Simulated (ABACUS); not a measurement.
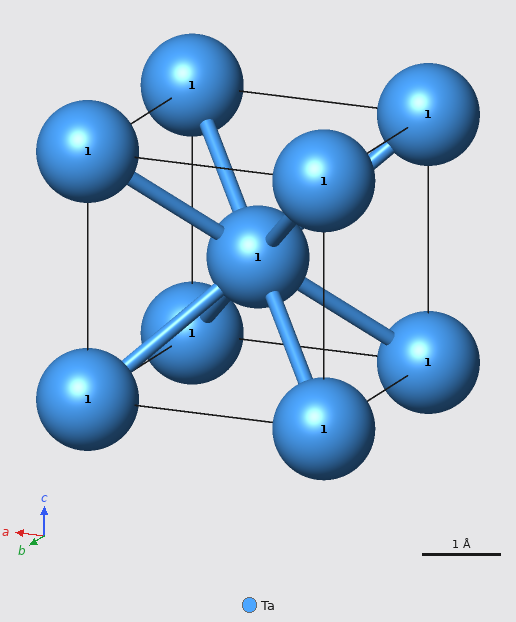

The structure as given in the input (ball-and-stick view of the cell 2 times as large as that of the calculation, set on its symmetry axes, seen at an oblique angle; atoms are numbered from 1 in the order of the input). Near neighbours in the crystal (not all of them lie inside the picture): Ta has 8 Ta at 2.88 Å.

Run report: Ta, single-point calculation at one volume of an equation of state (part 1 of 2)

- system: Ta (Im-3m, 1 atom in the cell)
- method: Kohn-Sham DFT of a periodic cell, PBE, PseudoDojo NC SR 0.4.1 PBE standard, no spin polarisation (ABACUS 3.10.1)

The structure derives from an entry of the Crystallography Open Database. It belongs to a series of runs on one base structure; here: volume scaled by 1.02.

### Output
```
ABACUS v3.10.1

               Atomic-orbital Based Ab-initio Computation at UStc

 ------------------------------------------------------------------------------------

 READING GENERAL INFORMATION
                           global_out_dir = OUT.Ta/
                           global_in_card = INPUT
                               pseudo_dir = ./
                              orbital_dir = ./
                                    DSIZE = 4
                                    GSIZE = 1

 READING UNITCELL INFORMATION
                                    ntype = 1
                  lattice constant (Bohr) = 1.88973
              lattice constant (Angstrom) = 1

 READING ATOM TYPE 1
                               atom label = Ta
                      L=0, number of zeta = 3
                      L=1, number of zeta = 2
                      L=2, number of zeta = 2
                      L=3, number of zeta = 1
             number of atom for this type = 1

                        TOTAL ATOM NUMBER = 1
DIRECT COORDINATES
    atom                   x                   y                   z     mag                  vx                  vy                  vz
taud_Ta1            0.0000000000        0.0000000000        0.0000000000  0.0000        0.0000000000        0.0000000000        0.0000000000

                          Volume (Bohr^3) = 123.971
                             Volume (A^3) = 18.3705

 Lattice vectors: (Cartesian coordinate: in unit of a_0)
             -1.66222            +1.66222            +1.66222
             +1.66222            -1.66222            +1.66222
             +1.66222            +1.66222            -1.66222
 Reciprocal vectors: (Cartesian coordinate: in unit of 2 pi/a_0)
                   +0           +0.300803           +0.300803
            +0.300803                  +0           +0.300803
            +0.300803           +0.300803                  +0
 The esolver type has been set to : ksdft_lcao

                PAO radial cut off (Bohr) = 10

 Read in pseudopotential file is Ta.upf
                     pseudopotential type = NC
          exchange-correlation functional = PBE
                 nonlocal core correction = 1
                        valence electrons = 13
                                     lmax = 3
                           number of zeta = 4
                     number of projectors = 8
                           L of projector = 0
                           L of projector = 0
                           L of projector = 1
                           L of projector = 1
                           L of projector = 2
                           L of projector = 2
                           L of projector = 3
                           L of projector = 3
     initial pseudo atomic orbital number = 10

 SETUP THE ELECTRONS NUMBER
            electron number of element Ta = 13
      total electron number of element Ta = 13
            AUTOSET number of electrons:  = 13
                           occupied bands = 7
                                   NLOCAL = 26
                                   NBANDS = 11
                                   NBANDS = 11
                                   NLOCAL = 26

%%%%%%%%%%%%%%%%%%%%%%%%%%%%%%%%%%%%%%%%%%%%%%%%%%%%%%%%%%%%%%%%%%%%%%%%%%%%%%%%%%%%%%%%%%%%%%%%%%%%%%%%%%
 Warning: the number of valence electrons in pseudopotential > 5 for Ta: [Xe] 4f14 5d3 6s2
 Pseudopotentials with additional electrons can yield (more) accurate outcomes, but may be less efficient.
 If you're confident that your chosen pseudopotential is appropriate, you can safely ignore this warning.
%%%%%%%%%%%%%%%%%%%%%%%%%%%%%%%%%%%%%%%%%%%%%%%%%%%%%%%%%%%%%%%%%%%%%%%%%%%%%%%%%%%%%%%%%%%%%%%%%%%%%%%%%%

 SETUP THE PLANE WAVE BASIS
 energy cutoff for charge/potential (unit:Ry) = 400
            fft grid for charge/potential = [ 36, 36, 36 ]
                        fft grid division = [ 3, 3, 3 ]
        big fft grid for charge/potential = [ 12, 12, 12 ]
                                     nbxx = 432
                                     nrxx = 11664

 SETUP PLANE WAVES FOR CHARGE/POTENTIAL
                    number of plane waves = 16727
                         number of sticks = 887

 PARALLEL PW FOR CHARGE/POTENTIAL
     PROC   COLUMNS(POT)             PW
        1            222           4183
        2            222           4182
        3            221           4180
        4            222           4182
 --------------- sum -------------------
        4            887          16727
                            number of |g| = 182
                                  max |g| = 36.0121
                                  min |g| = 0.180965

----------- Double Check Mixing Parameters Begin ------------
mixing_type: broyden
mixing_beta: 0.7
mixing_gg0: 1
mixing_gg0_min: 0.1
mixing_ndim: 8
----------- Double Check Mixing Parameters End ------------

 LATTICE VECTORS: (CARTESIAN COORDINATE: IN UNIT OF A0)
             -1.66222            +1.66222            +1.66222
             +1.66222            -1.66222            +1.66222
             +1.66222            +1.66222            -1.66222
                       right hand lattice = 1
                                   NORM_A = 2.87904
                                   NORM_B = 2.87904
                                   NORM_C = 2.87904
                           ALPHA (DEGREE) = 109.471
                           BETA  (DEGREE) = 109.471
                           GAMMA (DEGREE) = 109.471

 The lattice vectors have been changed (STRU_SIMPLE.cif)

(for optimal symmetric configuration:)
                             BRAVAIS TYPE = 2
                     BRAVAIS LATTICE NAME = 02. Cubic I (body-centered)
                                    ibrav = 2
                                    IBRAV = 2
                                  BRAVAIS = BODY CENTERED CUBIC
                       LATTICE CONSTANT A = 3.32443
Original cell was already a primitive cell.
                        ROTATION MATRICES = 48
              PURE POINT GROUP OPERATIONS = 48
                   SPACE GROUP OPERATIONS = 48
                              POINT GROUP = O_h
               POINT GROUP IN SPACE GROUP = O_h

 SETUP K-POINTS
                                    nspin = 1
                   Input type of k points = Monkhorst-Pack(Gamma)
                                   nkstot = 1331
                       right hand lattice = 1
(for reciprocal lattice: )
                             BRAVAIS TYPE = 3
                     BRAVAIS LATTICE NAME = 03. Cubic F (face-centered)
                                    ibrav = 3
                       right hand lattice = 1
(for k-lattice: )
                             BRAVAIS TYPE = 3
                     BRAVAIS LATTICE NAME = 03. Cubic F (face-centered)
                                    ibrav = 3
                       right hand lattice = 1
                        ROTATION MATRICES = 48
                               nkstot_ibz = 56
K-POINTS REDUCTION ACCORDING TO SYMMETRY
     IBZ    DIRECT_X    DIRECT_Y    DIRECT_Z  WEIGHT  ibz2bz
       1  0.00000000  0.00000000  0.00000000  0.0008       0
       2 -0.09090909  0.09090909  0.00000000  0.0090       1
       3 -0.18181818  0.18181818  0.00000000  0.0090       2
       4 -0.27272727  0.27272727  0.00000000  0.0090       3
       5 -0.36363636  0.36363636  0.00000000  0.0090       4
       6 -0.45454545  0.45454545  0.00000000  0.0090       5
       7 -0.18181818  0.09090909  0.09090909  0.0180      12
       8 -0.09090909 -0.18181818  0.27272727  0.0361      13
       9 -0.09090909  0.36363636 -0.27272727  0.0361      14
      10 -0.45454545  0.09090909  0.36363636  0.0361      15
      11  0.45454545  0.45454545  0.09090909  0.0180      16
      12 -0.18181818 -0.18181818  0.36363636  0.0180      24
      13 -0.45454545  0.27272727  0.18181818  0.0361      25
      14  0.45454545  0.36363636  0.18181818  0.0361      26
      15  0.45454545  0.27272727  0.27272727  0.0180      36
      16  0.36363636  0.36363636  0.27272727  0.0180      37
      17 -0.09090909 -0.09090909  0.27272727  0.0060     133
      18 -0.09090909 -0.18181818  0.36363636  0.0180     134
      19 -0.09090909  0.45454545 -0.27272727  0.0180     135
      20  0.45454545  0.36363636  0.09090909  0.0180     136
      21 -0.09090909  0.09090909  0.09090909  0.0045     142
      22 -0.18181818 -0.18181818  0.45454545  0.0180     145
      23  0.45454545  0.27272727  0.18181818  0.0361     146
      24  0.36363636  0.36363636  0.18181818  0.0180     147
      25 -0.18181818  0.09090909  0.18181818  0.0180     152
      26  0.36363636  0.27272727  0.27272727  0.0180     157
      27 -0.27272727  0.27272727  0.09090909  0.0180     162
      28 -0.27272727  0.18181818  0.18181818  0.0180     163
      29 -0.36363636  0.09090909  0.36363636  0.0180     172
      30 -0.36363636  0.27272727  0.18181818  0.0361     173
[... 26 further k points ...]

                               nkstot now = 56
[... K-POINTS DIRECT COORDINATES: 56 rows ...]

           k-point number in this process = 56
       minimum distributed K point number = 56
[... stars of the k points ...]

[... K-POINTS CARTESIAN COORDINATES: 56 rows ...]

[... K-POINTS DIRECT COORDINATES: 56 rows ...]

 SETUP PLANE WAVES FOR WAVE FUNCTIONS
     energy cutoff for wavefunc (unit:Ry) = 100
              fft grid for wave functions = [ 36, 36, 36 ]
                    number of plane waves = 3151
                         number of sticks = 291

 PARALLEL PW FOR WAVE FUNCTIONS
     PROC   COLUMNS(POT)             PW
        1             72            788
        2             73            788
        3             73            787
        4             73            788
 --------------- sum -------------------
        4            291           3151

 SET NONLOCAL PSEUDOPOTENTIAL PROJECTORS
 max number of nonlocal projetors among all species is 8

 -------------------------------------------
 SELF-CONSISTENT
 -------------------------------------------

 SETUP SEARCHING RADIUS FOR PROGRAM TO SEARCH ADJACENT ATOMS
                  longest orb rcut (Bohr) = 7
   longest nonlocal projector rcut (Bohr) = 2.3
                     search radius (Bohr) = 18.6
              searching radius is (Bohr)) = 18.6
         searching radius unit is (Bohr)) = 1.89
                         PeriodicBoundary = 1
                        Radius(unit:lat0) = 9.84
                                   glayer = [ 6, 6, 6 ]
                             glayer_minus = [ 5, 5, 5 ]

Find the coordinate range of the input atom(unit:lat0).
                                  min_tau = [ -24.9, -24.9, -24.9 ]
                                  max_tau = [ 24.9, 24.9, 24.9 ]
                                BoxNumber = [ 11, 11, 11 ]

 SETUP EXTENDED REAL SPACE GRID FOR GRID INTEGRATION
                          real space grid = [ 36, 36, 36 ]
                 big cell numbers in grid = [ 12, 12, 12 ]
             meshcell numbers in big cell = [ 3, 3, 3 ]
                        extended fft grid = [ 19, 19, 19 ]
                dimension of extened grid = [ 51, 51, 51 ]
                            UnitCellTotal = 125
              Atom number in sub-FFT-grid = 1
    Local orbitals number in sub-FFT-grid = 26
                                ParaV.nnr = 25181
                                 init_chg = atomic

 LCAO ALGORITHM --------------- ION=   1  ELEC=   1--------------------------------

 Density error is 0.0470641978419
----------------------------------------------------------
     Energy           Rydberg                 eV
----------------------------------------------------------
 E_KohnSham     -130.2014577562      -1771.4817133903
 E_Harris       -131.0431178700      -1782.9330867180
 E_Fermi        1.3458131762         18.3107276400
----------------------------------------------------------

 LCAO ALGORITHM --------------- ION=   1  ELEC=   2--------------------------------

 Density error is 0.00966526670169
----------------------------------------------------------
     Energy           Rydberg                 eV
----------------------------------------------------------
 E_KohnSham     -130.2045605259      -1771.5239287379
 E_Harris       -130.2563215279      -1772.2281732997
 E_Fermi        1.3278741478         18.0666546375
----------------------------------------------------------

 LCAO ALGORITHM --------------- ION=   1  ELEC=   3--------------------------------

 Density error is 0.00225875402719
----------------------------------------------------------
     Energy           Rydberg                 eV
```

The command was `OMP_NUM_THREADS=1 mpirun -np 4 abacus > log`.
